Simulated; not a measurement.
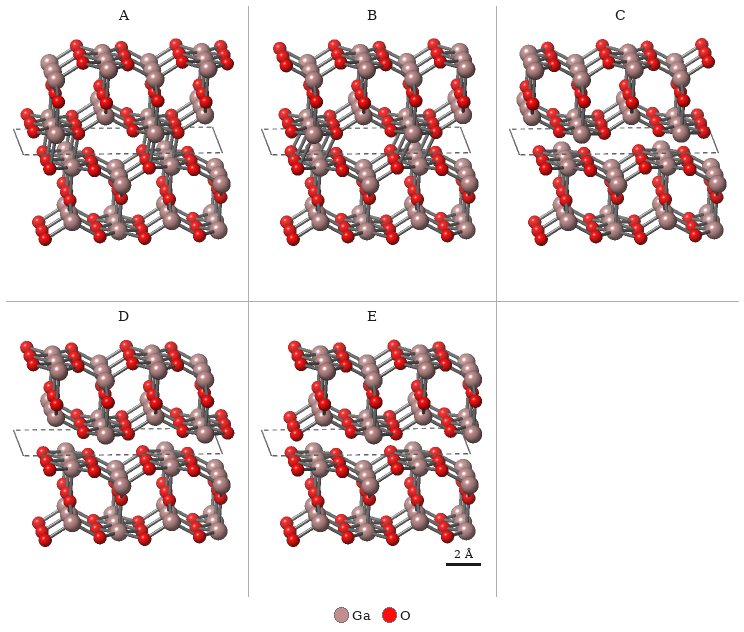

A scan of solid Ga2O3 (C2/m) along one coordinate. A ball-and-stick model of the layers on both sides of the dashed plane, seen from the side, nearly along that plane.

All numbers below come from DFT PBE, scalar-relativistic, plane waves, PAW. Set-up: plane-wave cutoff 420 eV; k-point mesh 5 × 9 × 3; occupations gaussian; smearing width 0.05 eV; no spin polarisation. Energies (free energies at the smearing named) are counted from the relaxed crystal.

Question: What is being scanned?

Answer: The crystal above a cut along the (1 0 0) plane of the conventional cell (between a plane of Ga/O below and one of Ga/O above, 1.85 Å apart) is slid rigidly by fractions of an in-plane lattice vector 5.88 Å long (a generalised stacking fault). In the frames the slip is 0.10 (A), 0.20 (B), 0.40 (C), 0.60 (D), 0.80 (E). One cut stands in each cell, which starts 12.1 Å high; nothing is relaxed, and the dashed outline marks the cut. Their energies are 729 mJ/m², 2137 mJ/m², 1549 mJ/m², 1116 mJ/m², 2025 mJ/m².

Cost: 8 of the runs behind this (PBE single point; inputs of 20 atoms) took 48 to 59 s of wall time each (median 53 s), on 2 threads of Intel Xeon at 2.5 GHz (Skylake/Cascade Lake). The hosts were shared, so the times are rough. The program was a development build.
